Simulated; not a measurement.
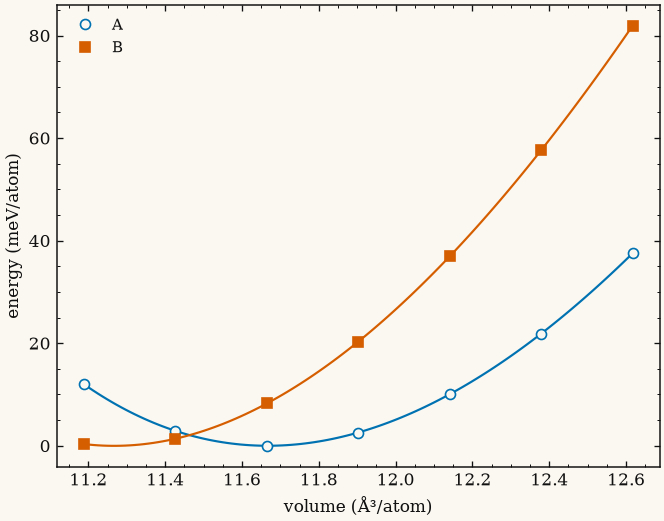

The figure compares two calculations of the energy against volume, each curve from its own zero. The first is for CrAgO₂, space group R-3m (No. 166).

The cell holds 4 atoms.

Calculation: plane-wave DFT, collinear spins; energies at scaled volumes of the given cell, shape and fractions fixed, counted from the fit's minimum, third-order Birch-Murnaghan fit. Level: LDA, collinear spin.

k mesh 10×10×10; occupations Fermi–Dirac; smearing width 0.05 eV; potentials built-in PAW; wave cutoff 420 eV; density cutoff 1680 eV.

In the second, the level changes from LDA to PBEsol.

Which of A and B is the second calculation, and what did the change do?

Answer. A. The equilibrium volume rises from 11.27 to 11.67 Å³/atom (+3.5 %) and the bulk modulus falls from 202 to 181 GPa (−10 %).

For both, limits of the calculation: the atomic fractions, and in a volume scan the shape, are frozen while scaling, which makes layered, chain and framework solids too stiff.

V0 and the bulk modulus come from third-order Birch–Murnaghan fits.

Wall times with 4 atoms in the input: LDA single point (7 runs), 7.7 to 11 s each; PBEsol single point (7 runs), 8.6 to 12 s each; LDA equation of state, 66 s; PBEsol equation of state, 69 s. They ran on 2 threads of AMD EPYC 7R43 (Zen 3). Each time covers all that its run computed. The hosts were shared, and the program was a development build.
